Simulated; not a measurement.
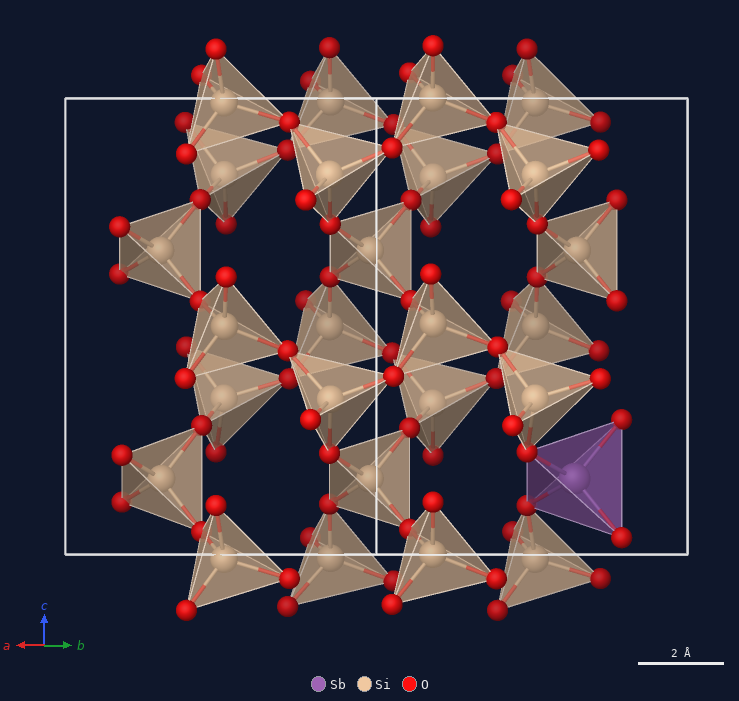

Drawn in the polyhedral manner and seen along [110]. Thin lines show the simulation cell, with boundary atoms drawn in all their periodic places. A few atoms beyond the faces are included.

Edges and angles: a = 8.51 Å, b = 8.51 Å, c = 10.82 Å, α = 90.00°, β = 90.00°, γ = 120.00°.

The composition is Si17SbO36.

### Which Bravais lattice does it have?

Base-centred monoclinic.

### What are the neighbours of Si?

Four O in a distorted tetrahedral arrangement at about 1.6 to 1.7 Å.

### Which atoms are bonded to Sb?

Four O in a tetrahedral arrangement at about 1.9 Å.

### What kind of network do the bonds form?

The bonds build a three-dimensional framework.

### What are the polyhedra, and do they share corners, edges or faces?

The polyhedra are SbO4 tetrahedra and SiO4 tetrahedra; they share corners.

Source of the structure: a structure as deposited in the Crystallography Open Database, repeated into a supercell with a point defect put in. The atoms were relaxed in a fixed cell with DFT, PBE, plane-wave PAW, scalar-relativistic.

Run time: the run behind this (54 atoms in its input) took 14 min of wall time on one thread of Arm Neoverse V2. Launch command: `dft run input.yaml --threads 1 --pin off --max-ram 3072MiB --backend cpu --events-out ev --progress --plain --runs-dir out`. The host was shared with other jobs. The program was a development build.
